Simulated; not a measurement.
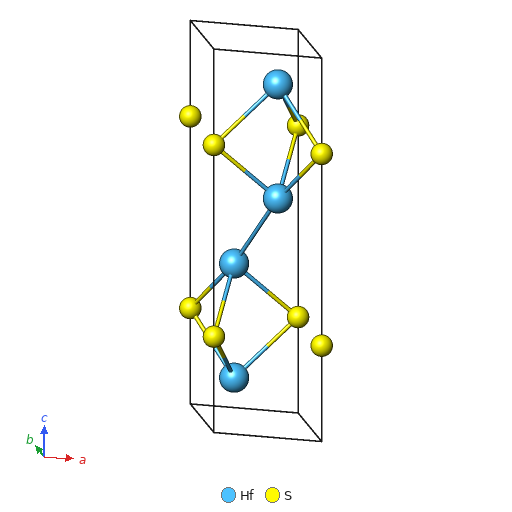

System: Hf₂S, space group P6_3/mmc (No. 194). The picture shows the cell.

Starting cell:
```xyz
6
Lattice="3.3128 0.0000 0.0000 -1.6564 2.8690 0.0000 0.0000 0.0000 11.6063" Properties=species:S:1:pos:R:3 pbc="T T T"
Hf    1.6564    0.9563   10.4321
Hf    0.0000    1.9127    4.6290
Hf    1.6564    0.9563    6.9774
Hf    0.0000    1.9127    1.1742
S     0.0000    0.0000    8.7047
S     0.0000    0.0000    2.9016
```

One of the inputs:
```
crystal:
  lattice:
    - [3.3128261887, 0.0, 0.0]
    - [-1.6564130944, 2.8689916377, 0.0]
    - [0.0, 0.0, 11.6063249004]
  atoms:
    - { symbol: Hf, position: [0.6666666667, 0.3333333333, 0.8988305115] }
    - { symbol: Hf, position: [0.3333333333, 0.6666666667, 0.3988305115] }
    - { symbol: Hf, position: [0.6666666667, 0.3333333333, 0.6011694885] }
    - { symbol: Hf, position: [0.3333333333, 0.6666666667, 0.1011694885] }
    - { symbol: S, position: [0.0, 0.0, 0.75] }
    - { symbol: S, position: [0.0, 0.0, 0.25] }
basis:
  ecutwfc: 420
kpoints:
  mp_grid: { grid: [12, 12, 4] }
hamiltonian:
  xc: lda
scf:
  occupations: { method: fermi_dirac, width: 0.15 }
output:
  eigenvalues: true
phonons:
  method: dfpt
  eigenvectors: true
```

Launched with:
```bash
dft run input.yaml --threads 2 --pin off --max-ram 6144MiB --backend cpu --events-out ev --progress --plain --runs-dir out
```

Calculation: mode Grüneisen parameters, minus d ln(frequency) over d ln(volume), from cells at 0.98 and 1.02 times the rest volume with shape and atoms relaxed, modes matched by rank; plane waves with PAW datasets, Γ-centred k mesh. Level: LDA, no spin polarisation.

wave cutoff 420 eV; k mesh 12×12×4; occupations Fermi–Dirac; smearing width 0.15 eV; phonon method linear response; q mesh 1×1×1.

Describe the result: the mode Grüneisen parameters against frequency.

They run from 0.45 to 1.73; none is negative, so every mode shown stiffens under compression.

```json
{"at": "(0 0 0)", "frequency (cm⁻¹)": "73.3", "γ": "0.45"}
{"at": "(0 0 0)", "frequency (cm⁻¹)": "73.3", "γ": "0.45"}
{"at": "(0 0 0)", "frequency (cm⁻¹)": "84.4", "γ": "1.37"}
{"at": "(0 0 0)", "frequency (cm⁻¹)": "84.4", "γ": "1.37"}
{"at": "(0 0 0)", "frequency (cm⁻¹)": "111.6", "γ": "1.34"}
{"at": "(0 0 0)", "frequency (cm⁻¹)": "111.6", "γ": "1.34"}
{"at": "(0 0 0)", "frequency (cm⁻¹)": "118.1", "γ": "1.42"}
{"at": "(0 0 0)", "frequency (cm⁻¹)": "134.3", "γ": "1.23"}
{"at": "(0 0 0)", "frequency (cm⁻¹)": "152.8", "γ": "1.66"}
{"at": "(0 0 0)", "frequency (cm⁻¹)": "270.9", "γ": "1.39"}
{"at": "(0 0 0)", "frequency (cm⁻¹)": "270.9", "γ": "1.39"}
{"at": "(0 0 0)", "frequency (cm⁻¹)": "277.6", "γ": "1.31"}
{"at": "(0 0 0)", "frequency (cm⁻¹)": "277.6", "γ": "1.31"}
{"at": "(0 0 0)", "frequency (cm⁻¹)": "329.5", "γ": "1.72"}
{"at": "(0 0 0)", "frequency (cm⁻¹)": "330.4", "γ": "1.73"}
```

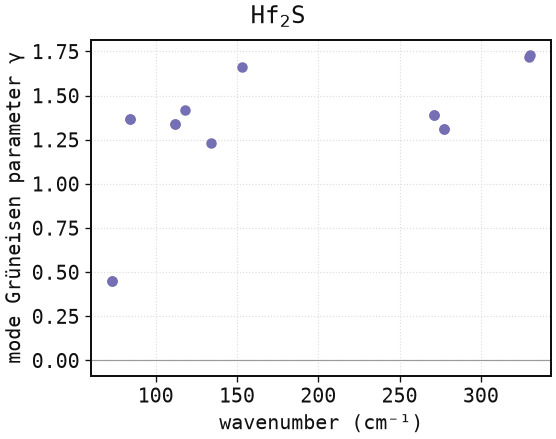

Note: metal sensitive to the k mesh.

Wall times: LDA fixed-volume relaxation (2 runs, 6 atoms), 55 to 65 s each; LDA cell relaxation (6 atoms), 77 s; LDA phonon run (3 runs), 5.7 to 7.4 min each. They ran on 2 threads of Intel Xeon Platinum 8259CL (Skylake/Cascade Lake) or Intel Xeon Platinum 8375C (Ice Lake). This isn't a like-for-like benchmark. The hosts were shared with other jobs. The program was a development build.
